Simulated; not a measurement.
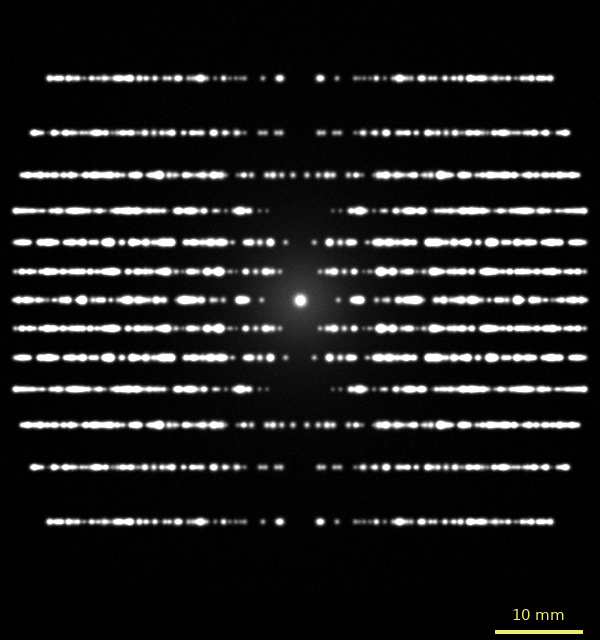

Simulated X-ray rotation photograph: Mo Kα radiation (λ = 0.7107 Å), cylindrical film of radius 30.0 mm unrolled, rotation axis vertical and normal to the beam, kinematic intensities without Lorentz or polarisation factors, the film spanning ±63° about the beam; spots down to d = 0.67 Å.

**Measure the layer lines and find the identity period along the axis.**

The first layer line lies 3.3 mm from the equator, so tan ν = 0.109, sin ν = 0.108 and the period is λ/sin ν = 6.58 Å. Further lines follow at 6.6, 10.3, 14.4, 19.2, 25.5 mm.

The crystal is ThSiO4, space group P2_1/c (No. 14), a = 6.585 Å, b = 7.068 Å, c = 8.189 Å, β = 125.52°. Structure: the geometry relaxed at fixed volume with DFT PBE, scalar-relativistic, plane waves, PAW.

**About which axis was it rotated?**

About [100], whose length in the conventional cell is 6.585 Å.

Timing: the PBE fixed-volume relaxation behind this (24 atoms in its input) took 2.2 min of wall time on 8 threads of Arm Neoverse N1. The host was shared, so the time is rough. The program was a development build.
